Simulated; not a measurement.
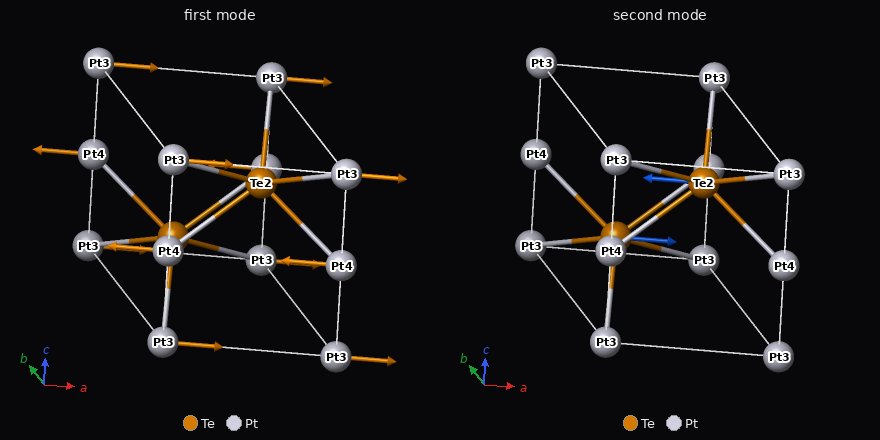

Two computed energy maps of cells of TePt. The picture above is the structure of the first map; its two panels give the patterns of the first and the second mode as arrows.

Map 1

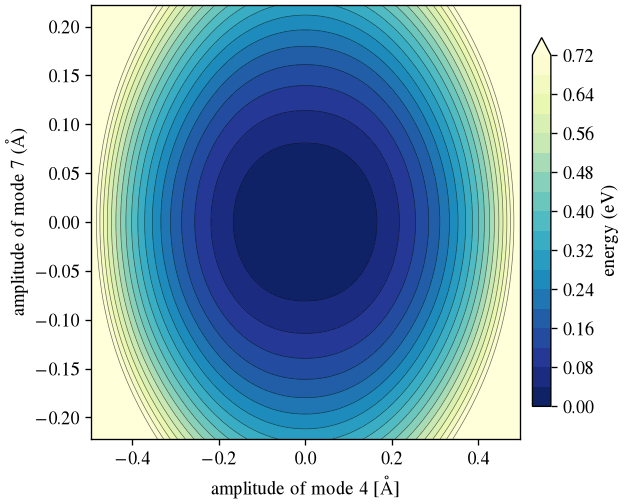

TePt (P6_3/mmc, No. 194; 4 atoms in the cell). The energy is mapped over two normal modes frozen in (zone-centre modes of the 4-atom cell of this scan). The first coordinate is: amplitude of mode 4 (41 cm⁻¹), largest displacement; the second: amplitude of mode 7 (114 cm⁻¹), largest displacement. Nothing is relaxed (the cell and all other modes fixed). The grid has 7 × 7 points; 16 points were computed and 33 follow by symmetry. Points are written as (first, second). Energies are in eV per cell, from the lowest grid point. These are results of DFT LDA, scalar-relativistic, plane waves, PAW, not measurements. Settings: cutoff 420 eV, k-mesh 12×12×8 in the order of the run's cell vectors, gaussian smearing 0.15 eV, no spin polarisation.

In the figure: filled contours, one colour for all values above the top of the scale. Between grid points the surface is interpolated.

Map 2

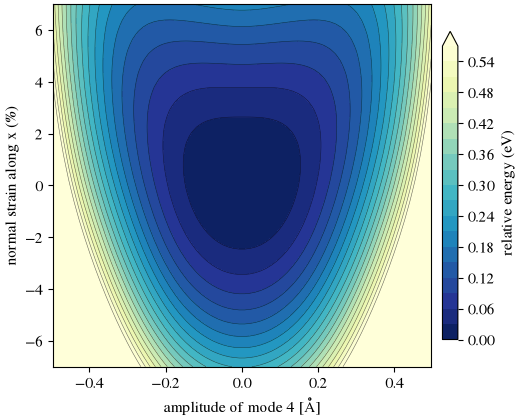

TePt (P6_3/mmc, No. 194; 4 atoms in the cell). 
- The energy is mapped over a normal mode and a strain (zone-centre modes of the 4-atom cell of this scan) (x along [1 0 0], y along [1 2 0], z along [0 0 1] of the conventional cell).
- First axis: amplitude of mode 4 (41 cm⁻¹), largest displacement in the unstrained cell. Second axis: normal strain along x.
- Nothing is relaxed (the pattern is fixed in fractional coordinates).
- The grid has 7 × 7 points; 28 points were computed and 21 follow by symmetry.
- Points are written as (first, second).
- Energies are in eV per cell, from the lowest grid point.
- This map comes from an electronic-structure code, DFT LDA, scalar-relativistic, plane waves, PAW. Settings: cutoff 420 eV, k-mesh 12×12×8 in the order of the run's cell vectors, gaussian smearing 0.15 eV, no spin polarisation.

Drawn: filled contours, one colour for all values above the top of the scale. Between grid points the surface is interpolated.

> Summarise the maps one by one.

Map 1: The lowest grid point is at (0.000 Å, 0.000 Å). No other kind of well shows on this grid. The highest grid point, (−0.496 Å, −0.222 Å), lies 1.40 eV above the lowest.
Map 2: The lowest grid point is at (0.000 Å, 0.00 %). It is the only kind of minimum in the scanned range. The highest grid point, (−0.496 Å, −7.00 %), lies 1.65 eV above the lowest.

> Maps 1, 2 start from a relaxed reference structure. Do they show a way to lower its energy?

No. In each of them the reference is the lowest point, within the accuracy of the grid, so it is stable against the distortions scanned (other distortions weren't tried).

PAW datasets: the set soft_1.

Of two timed runs behind this (inputs of 4 atoms), the shorter took 13 min of wall time and the longer 14 min, on 2 threads of Arm Neoverse V2. Launch command: `dft run input.yaml --threads 2 --pin off --max-ram 4096MiB --backend cpu --events-out ev --progress --plain --runs-dir out`. The hosts were shared with other jobs. The program was a development build.
